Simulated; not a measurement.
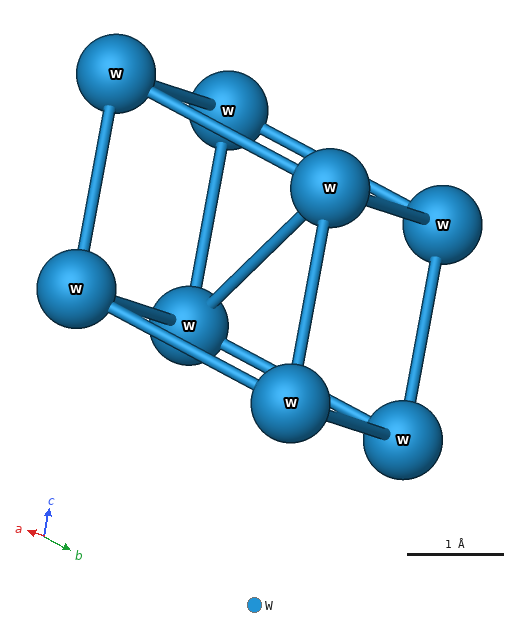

The input geometry (ball-and-stick view of the cell of the calculation, seen at an oblique angle).

**Single-point calculation, with input and output: W**

System: W (I4/mmm, 1 atom in the cell).
Method: DFT, PBE, plane waves, PAW, no spin polarisation.

The structure derives from an entry of the Crystallography Open Database. Some settings of this run were made unusual or wrong on purpose.

**Input file**
```yaml
crystal:
  lattice:
    - [-1.469516, 1.469516, 1.533408]
    - [1.469516, -1.469516, 1.533408]
    - [1.469516, 1.469516, -1.533408]
  atoms:
    - { symbol: W, position: [0.0, 0.0, 0.0] }
basis:
  ecutwfc: 420
kpoints:
  mp_grid: { grid: [20, 20, 20] }
hamiltonian:
  xc: pbe
scf:
  occupations: { method: gaussian, width: 0.15 }
  mixing: { algorithm: anderson, beta: 0.001, ndim: 1 }
  max_iter: 50
output:
  forces: true
  eigenvalues: true
  stress: true
```

Run on 1 thread of Arm Neoverse V2, 24 GiB of memory available, shared host.

Command:
```bash
dft run input.yaml --threads 1 --pin off --max-ram 2560MiB --backend cpu --events-out ev --progress --plain --runs-dir out
```

**Output**
```
Engine: dft, aarch64-unknown-linux-gnu
Pseudopotentials: kind: paw
Pseudopotential: W, paw, valence charge 14, recommended cutoff 420 eV (normal), W.paw
Functional definition: PBE
  parameter kappa = 0.804
  parameter beta = 0.06672455060314922
  exchange = pbe_x(kappa = kappa, mu = beta*pi^2/3)
  correlation = pbe_c(beta = beta)
Crystal: 1 atoms, lattice volume = 13.245 Å³
Basis set: ecut = 420 eV, 257 PW (Γ), exchange–correlation on 36×36×36 points (8 copies of the dense FFT grid, shifted against one another)
Bands: 11, of which v1, the nominal top of the filled ones, is band 7 counted from 1 (6 counted from 0)
Symmetry: 16 space group operations
Space group: I4/mmm (ITA 139), of the structure as read, at distance tolerance 2.4e-5 Å
k-points: 641 of 8000
Non-local potential: W, projectors of the file, l = 0: 3, l = 1: 2, l = 2: 2, l = 3: 1
PAW form: soft (Blöchl's): semilocal exchange-correlation on the pseudo side does not see the compensation charge
PAW one-centre angular grid: W, 590 points (default); XC on 64 Gauss nodes
Initial density: superposition of atomic densities (neutral atoms: chi_scale 0, normalization atom), corrected by the library's trained network
Initial wavefunctions: pseudopotential atomic-orbital guess
Functional: x = pbe(κ = 0.804, μ = 0.2195149727645171), c = pbe(β = 0.06672455060314922)
SCF iter   1: F=—  HF=-10384.120964 eV  |F-HF|=—  |Δ(HF+E_count)|=         —  Δρ=3.41e-3  dr2=4.80e-4  ethr=1.77e-3  ⟨swp⟩=5.0  Hψ=37141  notcnv=0
preconditioner: auto → none  [metal: Δε(μ)=0.005 eV  Ē_g=10.847 eV  σ=0.150 eV  W_gap=0.02  n_scr=0 (ndim 1)  ℏωp=25.0 eV  f_vac=0.000  D(μ)=0.38/eV (n_scr^D=0)]
SCF iter   2: F=—  HF=-10384.120630 eV  |F-HF|=—  |Δ(HF+E_count)|=   3.34e-4  Δρ=3.43e-3  dr2=4.71e-4  ethr=3.43e-6  ⟨swp⟩=2.0  Hψ=14094  notcnv=0
SCF iter   3: F=—  HF=-10384.120631 eV  |F-HF|=—  |Δ(HF+E_count)|=   1.35e-6  Δρ=3.43e-3  dr2=4.71e-4  ethr=3.37e-6  ⟨swp⟩=1.0  Hψ=7007  notcnv=0
SCF iter   4: F=—  HF=-10384.120631 eV  |F-HF|=—  |Δ(HF+E_count)|=   2.74e-7  Δρ=3.43e-3  dr2=4.70e-4  ethr=3.36e-6  ⟨swp⟩=1.0  Hψ=7007  notcnv=0
SCF iter   5: F=—  HF=-10384.120631 eV  |F-HF|=—  |Δ(HF+E_count)|=   1.24e-7  Δρ=3.42e-3  dr2=4.69e-4  ethr=3.36e-6  ⟨swp⟩=1.0  Hψ=7007  notcnv=0
SCF iter   6: F=—  HF=-10384.120631 eV  |F-HF|=—  |Δ(HF+E_count)|=   1.06e-7  Δρ=3.42e-3  dr2=4.68e-4  ethr=3.35e-6  ⟨swp⟩=1.0  Hψ=7007  notcnv=0
SCF iter   7: F=—  HF=-10384.120631 eV  |F-HF|=—  |Δ(HF+E_count)|=   2.84e-7  Δρ=3.42e-3  dr2=4.67e-4  ethr=3.34e-6  ⟨swp⟩=1.0  Hψ=7007  notcnv=0
SCF iter   8: F=—  HF=-10384.120631 eV  |F-HF|=—  |Δ(HF+E_count)|=   1.71e-7  Δρ=3.41e-3  dr2=4.66e-4  ethr=3.33e-6  ⟨swp⟩=1.0  Hψ=7007  notcnv=0
SCF iter   9: F=—  HF=-10384.120630 eV  |F-HF|=—  |Δ(HF+E_count)|=   3.21e-7  Δρ=3.41e-3  dr2=4.65e-4  ethr=3.33e-6  ⟨swp⟩=1.0  Hψ=7007  notcnv=0
SCF iter  10: F=—  HF=-10384.120630 eV  |F-HF|=—  |Δ(HF+E_count)|=   1.43e-7  Δρ=3.40e-3  dr2=4.64e-4  ethr=3.32e-6  ⟨swp⟩=1.0  Hψ=7007  notcnv=0
SCF iter  11: F=—  HF=-10384.120630 eV  |F-HF|=—  |Δ(HF+E_count)|=   2.37e-7  Δρ=3.40e-3  dr2=4.63e-4  ethr=3.31e-6  ⟨swp⟩=1.0  Hψ=7007  notcnv=0
SCF iter  12: F=—  HF=-10384.120630 eV  |F-HF|=—  |Δ(HF+E_count)|=   1.80e-7  Δρ=3.40e-3  dr2=4.62e-4  ethr=3.30e-6  ⟨swp⟩=1.0  Hψ=7007  notcnv=0
SCF iter  13: F=—  HF=-10384.120630 eV  |F-HF|=—  |Δ(HF+E_count)|=   1.81e-7  Δρ=3.39e-3  dr2=4.61e-4  ethr=3.30e-6  ⟨swp⟩=1.0  Hψ=7007  notcnv=0
SCF iter  14: F=—  HF=-10384.120629 eV  |F-HF|=—  |Δ(HF+E_count)|=   2.00e-7  Δρ=3.39e-3  dr2=4.60e-4  ethr=3.29e-6  ⟨swp⟩=1.0  Hψ=7007  notcnv=0
SCF iter  15: F=—  HF=-10384.120629 eV  |F-HF|=—  |Δ(HF+E_count)|=   2.34e-7  Δρ=3.39e-3  dr2=4.59e-4  ethr=3.28e-6  ⟨swp⟩=1.0  Hψ=7007  notcnv=0
SCF iter  16: F=—  HF=-10384.120629 eV  |F-HF|=—  |Δ(HF+E_count)|=   2.32e-7  Δρ=3.38e-3  dr2=4.58e-4  ethr=3.28e-6  ⟨swp⟩=1.0  Hψ=7007  notcnv=0
SCF iter  17: F=—  HF=-10384.120629 eV  |F-HF|=—  |Δ(HF+E_count)|=   2.37e-7  Δρ=3.38e-3  dr2=4.57e-4  ethr=3.27e-6  ⟨swp⟩=1.0  Hψ=7007  notcnv=0
SCF iter  18: F=—  HF=-10384.120628 eV  |F-HF|=—  |Δ(HF+E_count)|=   2.75e-7  Δρ=3.38e-3  dr2=4.56e-4  ethr=3.26e-6  ⟨swp⟩=1.0  Hψ=7007  notcnv=0
SCF iter  19: F=—  HF=-10384.120628 eV  |F-HF|=—  |Δ(HF+E_count)|=   1.23e-7  Δρ=3.37e-3  dr2=4.55e-4  ethr=3.25e-6  ⟨swp⟩=1.0  Hψ=7007  notcnv=0
SCF iter  20: F=—  HF=-10384.120628 eV  |F-HF|=—  |Δ(HF+E_count)|=   2.36e-7  Δρ=3.37e-3  dr2=4.54e-4  ethr=3.25e-6  ⟨swp⟩=1.0  Hψ=7007  notcnv=0
SCF iter  21: F=—  HF=-10384.120628 eV  |F-HF|=—  |Δ(HF+E_count)|=   3.45e-7  Δρ=3.36e-3  dr2=4.53e-4  ethr=3.24e-6  ⟨swp⟩=1.0  Hψ=7007  notcnv=0
SCF iter  22: F=—  HF=-10384.120627 eV  |F-HF|=—  |Δ(HF+E_count)|=   2.42e-7  Δρ=3.36e-3  dr2=4.52e-4  ethr=3.23e-6  ⟨swp⟩=1.0  Hψ=7007  notcnv=0
SCF iter  23: F=—  HF=-10384.120627 eV  |F-HF|=—  |Δ(HF+E_count)|=   6.99e-8  Δρ=3.36e-3  dr2=4.51e-4  ethr=3.23e-6  ⟨swp⟩=1.0  Hψ=7007  notcnv=0
SCF iter  24: F=—  HF=-10384.120627 eV  |F-HF|=—  |Δ(HF+E_count)|=   1.92e-7  Δρ=3.35e-3  dr2=4.50e-4  ethr=3.22e-6  ⟨swp⟩=1.0  Hψ=7007  notcnv=0
SCF iter  25: F=—  HF=-10384.120627 eV  |F-HF|=—  |Δ(HF+E_count)|=   2.36e-7  Δρ=3.35e-3  dr2=4.49e-4  ethr=3.21e-6  ⟨swp⟩=1.0  Hψ=7007  notcnv=0
SCF iter  26: F=—  HF=-10384.120627 eV  |F-HF|=—  |Δ(HF+E_count)|=   1.73e-7  Δρ=3.35e-3  dr2=4.48e-4  ethr=3.20e-6  ⟨swp⟩=1.0  Hψ=7007  notcnv=0
SCF iter  27: F=—  HF=-10384.120634 eV  |F-HF|=—  |Δ(HF+E_count)|=   6.94e-6  Δρ=3.34e-3  dr2=4.47e-4  ethr=3.20e-6  ⟨swp⟩=1.0  Hψ=7007  notcnv=0
SCF iter  28: F=—  HF=-10384.120635 eV  |F-HF|=—  |Δ(HF+E_count)|=   8.77e-7  Δρ=3.34e-3  dr2=4.46e-4  ethr=3.19e-6  ⟨swp⟩=1.0  Hψ=7007  notcnv=0
SCF iter  29: F=—  HF=-10384.120634 eV  |F-HF|=—  |Δ(HF+E_count)|=   1.85e-7  Δρ=3.34e-3  dr2=4.45e-4  ethr=3.18e-6  ⟨swp⟩=1.0  Hψ=7007  notcnv=0
SCF iter  30: F=—  HF=-10384.120634 eV  |F-HF|=—  |Δ(HF+E_count)|=   2.81e-7  Δρ=3.33e-3  dr2=4.44e-4  ethr=3.18e-6  ⟨swp⟩=1.0  Hψ=7007  notcnv=0
SCF iter  31: F=—  HF=-10384.120634 eV  |F-HF|=—  |Δ(HF+E_count)|=   2.27e-7  Δρ=3.33e-3  dr2=4.43e-4  ethr=3.17e-6  ⟨swp⟩=1.2  Hψ=17150  notcnv=0
Mixer restart at iter 31: flushing history
iteration 31: the SCF's residuals had fallen too slowly under its mixing. It goes on by minimising its free energy, and can end on another state than longer mixing would; under `scf.algorithm: density_mixing` no SCF does so, but by `scf.convergence.dm_fallback`
SCF iter  32: F=—  HF=-10384.120719 eV  |F-HF|=—  |Δ(HF+E_count)|=   8.47e-5  Δρ=2.35e-4  dr2=2.98e-6  ethr=3.16e-6  ⟨swp⟩=2.1  Hψ=58069  notcnv=0
SCF iter  33: F=-10384.120718 eV  HF=-10384.120718 eV  |F-HF|=1.82e-8  |Δ(HF+E_count)|=   1.02e-6  Δρ=1.54e-5  dr2=2.51e-8  ethr=7.14e-10  ⟨swp⟩=3.3  Hψ=28012  notcnv=0
SCF iter  34: F=-10384.120718 eV  HF=-10384.120718 eV  |F-HF|=1.82e-8  |Δ(HF+E_count)|=    0.00e0  Δρ=1.54e-5  dr2=2.51e-8  ethr=1.79e-10  ⟨swp⟩=2.6  Hψ=27674  notcnv=0
SCF 1 converged in 34 iterations: F = -10384.120718 eV  dr2 = 2.51e-8
  greatest PAW one-centre occupation: 0.999 electrons in one spin orbital (limit 2), on the W atom at site 0 (counted from 0), in its partial waves of l = 0
```

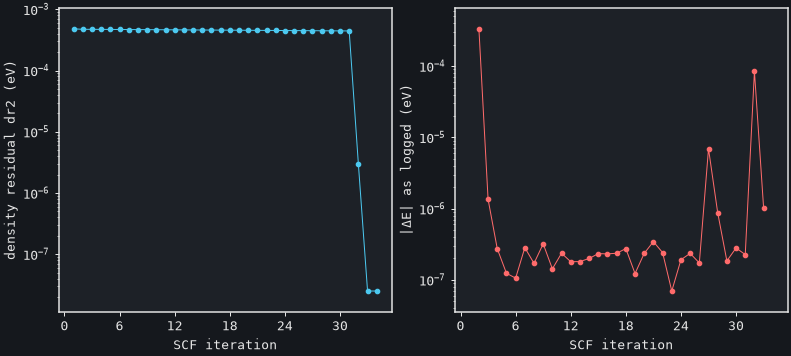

Convergence of the self-consistent field: density residual dr2 and size of the energy change against the SCF iteration. The residual lingers near 5 × 10⁻⁴ from about step 1 to 31 before it falls again.

```
SCF converged after 34 iterations
Free energy (F): -10384.120718 eV
Harris-Foulkes:  -10384.120718 eV  (|F-HF|=1.82e-8)
Internal energy: -10384.116471 eV  (E = F + TS)
E sigma→0 (E₀):  -10384.118594 eV
Entropy (-TS):   -0.004247 eV (-4.247 meV/atom)
Fermi energy:    27.707552 eV
--- Per-component energies (eV) ---
  E_band       = -14.214371
  E_kinetic    = 461.176995
  E_local      = -473.037776  (includes V_loc(G=0)·N_el)
  E_nonlocal   = 1.776574
  E_hartree    = 182.789901
  E_xc         = -270.540176
  E_vxc        = -243.558945  (∫ρ·V_xc dr)
  E_paw        = -8563.576346  (= ΣΔE_a)
  E_vpaw       = -126.146896  (= ΣTr[D̂ρ^β])
  E_aug_tail   = -0.000060  (compensation charges beyond the density's cutoff)
  E_ewald      = -1722.705582
  E_smearing   = -0.004247  (= −TS)
  E_closure    = -0.000000  (closes the sum)
  Σ components = -10384.120718   (vs F -10384.120718, Δ=0.00e0)
--- Forces (eV/Å), atoms counted from 1 ---
  atom   1  W      0.00000000     0.00000000    -0.00000000
  max |Σ_I F_I| component: 7.89e-31 eV/Å
--- Stress (GPa, compression-positive) ---
       96.608017       0.000000      -0.000000
        0.000000      96.608017      -0.000000
       -0.000000      -0.000000      76.054355
  P = ⅓ Tr σ = 89.7568 GPa (897.568 kbar)
--- Band table (eV; the first three rows and the last of 641) ---
  k-point 0: bands = ["-46.3659", "-9.5889", "-9.5765", "-9.5765", "17.0290", "25.7810", "25.7810", "26.4659", "29.7393", "30.7070", "41.9035"]
  k-point 1: bands = ["-46.3587", "-9.6394", "-9.6089", "-9.5786", "17.1878", "25.6727", "25.9341", "26.4285", "29.7543", "30.5286", "42.1672"]
  k-point 2: bands = ["-46.3377", "-9.8195", "-9.6666", "-9.5845", "17.6448", "25.3722", "26.2878", "26.3891", "29.8053", "30.1484", "42.9328"]
  k-point 640: bands = ["-45.8654", "-11.2678", "-11.0662", "-11.0662", "20.0536", "20.2109", "34.0140", "34.2516", "34.2516", "36.7386", "37.8931"]
```

**Outcome**

| quantity | value |
| --- | --- |
| outcome | converged |
| space group (tolerance 0.01 Å) | I4/mmm (139) |
| electrons treated | 14 |
| free energy | −10384.1207 eV |
| Fermi energy | 27.708 eV |
| gap on the k-point mesh | none (metallic) |
| pressure | 89.76 GPa |
| largest force (length of the vector) | under 0.001 eV/Å |
| wall time | 19 s |
| peak memory | 0.49 GiB |

The input was spoiled on purpose: mixing far too weak (`scf.mixing`). So small a step barely moves the density in each iteration. The program still converged; that alone doesn't make its numbers results for the intended system.
